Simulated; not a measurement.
```cif
data_structure
_symmetry_space_group_name_H-M 'P 1'
_symmetry_Int_Tables_number 1
_cell_length_a 4.2755
_cell_length_b 4.2755
_cell_length_c 5.1556
_cell_angle_alpha 90.000
_cell_angle_beta 90.000
_cell_angle_gamma 120.000
_cell_volume 81.62
loop_
_atom_site_label
_atom_site_type_symbol
_atom_site_fract_x
_atom_site_fract_y
_atom_site_fract_z
_atom_site_occupancy
Sr1 Sr 0.33333 0.66667 0.75000 1
Sr2 Sr 0.66667 0.33333 0.25000 1
O1 O 0.33333 0.66667 0.24874 1
O2 O 0.66667 0.33333 0.74874 1
```

Space group P6_3mc. The cell comes from a database of computed structures, not from a measurement.

Theory: DFT PBE, scalar-relativistic, plane waves, PAW.

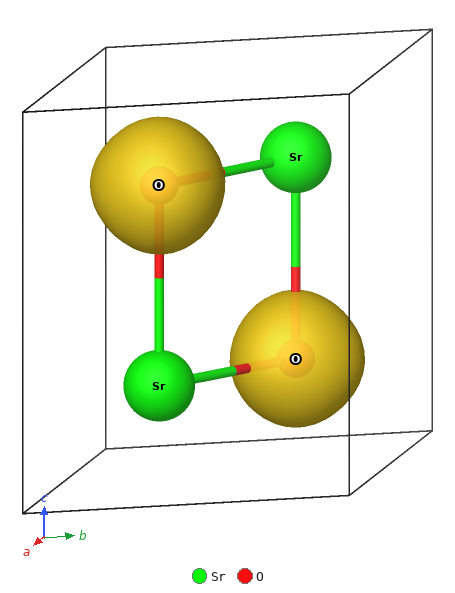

SrO. Bonding charge density, ρ(crystal) − Σ ρ(neutral atoms): yellow surfaces at +0.1, none at −0.1 e/Å³, in the conventional cell seen slightly off an axis (the regions close to the nuclei are left out). Cores are masked to 1.0 Å (Sr) and 0.6 Å (O).

The plotted fields are those of the smooth pseudo-waves, so they aren't physical inside the PAW spheres.

Describe the bonding charge.

O–Sr (2.47 Å): Δρ is +0.03 e/Å³ at the midpoint (close to a masked core, so read it with care).
- Sr–Sr (3.57 Å): Δρ is −0.03 e/Å³ at the midpoint.
- Over the whole cell, outside the masked cores, the largest gain lies at the edge of the masked core of O, and the largest loss, 0.04 e/Å³, lies 1.8 Å from a strontium nucleus and 2.2 Å from an oxygen one.
- In all about 0.33 e an atom is rearranged against the free atoms.
- Bader charges: Sr +1.49 and O −1.49 e.

The run took 30 s on 1 thread of Intel(R) Xeon(R) Platinum 8375C CPU @ 2.90GHz (Ice Lake), on a shared host, peak memory 0.43 GiB.
